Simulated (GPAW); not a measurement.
System: rocksalt LiCl, space group Fm-3m, 2 atoms in the primitive cell. Cell and atoms are relaxed at each pressure; at 0 GPa, cubic a = 5.066 Å. GPAW; PBEsol, PAW data sets generated in the run's folder for this functional, no spin polarisation, no spin-orbit coupling, 9×9×9 k mesh, 800 eV cutoff, Fermi-Dirac smearing of 0.05 eV.

At 0 GPa the lowest conduction level lies 6.34 eV (Γ) above the valence top at Γ.

**How does this level move from 0 GPa to 10 GPa?**

Γ rises by 1.30 eV. A straight line through the points has a slope of +128 at Γ (meV per GPa). The points bend away from straight lines by up to 0.03 eV, so these are means over the range.

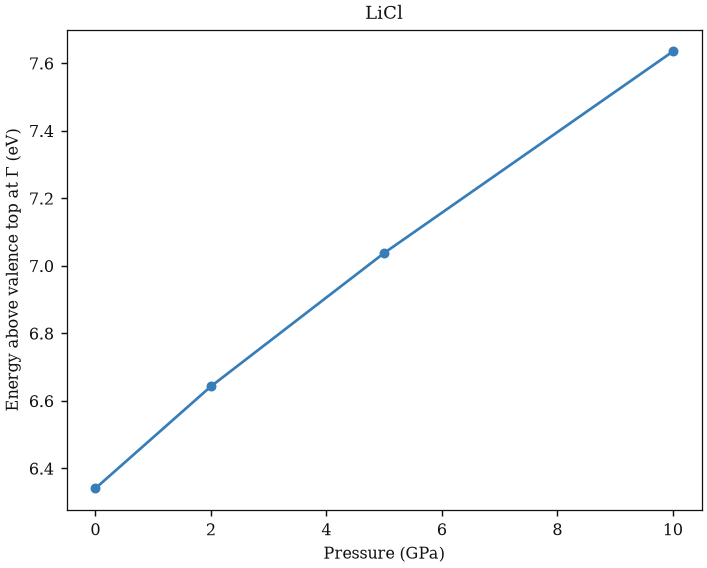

Lowest conduction level at Γ, counted from the valence-band top at Γ.

| pressure | Γ (eV) | volume (Å³/atom) |
| --- | --- | --- |
| 0 GPa | 6.34 | 16.25 |
| 2 GPa | 6.64 | 15.48 |
| 5 GPa | 7.04 | 14.59 |
| 10 GPa | 7.63 | 13.48 |

The smallest gap over all k points computed is 6.34, 6.64, 6.72 and 6.78 eV in turn; it lies up to 0.86 eV under the lowest value plotted. Later steps reuse the first step's grids. LDA, GGA and most meta-GGA functionals understate gaps. A mesh with an odd division misses points of the zone boundary, where a smaller gap can lie.

Time and hardware: 4 timed runs behind this (PBEsol cell relaxation; inputs of 2 atoms) took 35 to 59 s of wall time each, on one thread of Arm Neoverse V1. The hosts were shared, so the times are rough.
